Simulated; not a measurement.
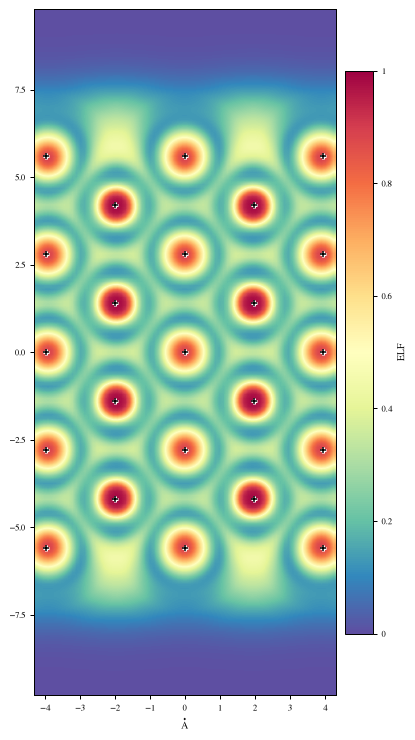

The electron localisation function on a plane through atoms (crosses mark nuclei in the plane).

Computed with DFT PBEsol, scalar-relativistic, plane waves, PAW.

Candidates:
A. Fe$_{5}$Co$_{4}$ (slab), a = 2.80 Å, b = 2.80 Å, c = 26.20 Å, α = 90.00°, β = 90.00°, γ = 90.00°. Not relaxed (largest force component 0.3 eV/Å); spin-polarised.
B. BP (slab), a = 6.39 Å, b = 3.20 Å, c = 20.87 Å, α = 90.00°, β = 90.00°, γ = 120.00°. Relaxed with some atoms held in place (force components of up to 0.6 eV/Å remain on those).
C. Zr$_{3}$Si, a = 6.02 Å, b = 4.91 Å, c = 10.42 Å, α = 90.00°, β = 90.00°, γ = 90.00°. Space group P6₃/mmc; a structure from a database of computed crystals, not necessarily the ambient phase.

Which system is this?

Candidate A: Fe$_{5}$Co$_{4}$ on the (110) plane of the calculation cell, a cut from vacuum to vacuum, which holds Fe and Co. Fe–Co (2.43 Å): the ELF is about 0.25 at the midpoint; no localised pair shows between them.

Timing: 3 timed runs behind this (inputs of 9 to 16 atoms) took 44 to 73 s of wall time each, on 2 threads of Intel Xeon 6975P-C (Granite Rapids) or Intel Xeon Platinum 8259CL (Skylake/Cascade Lake). The hosts were shared, so the times are rough. The program was a development build.
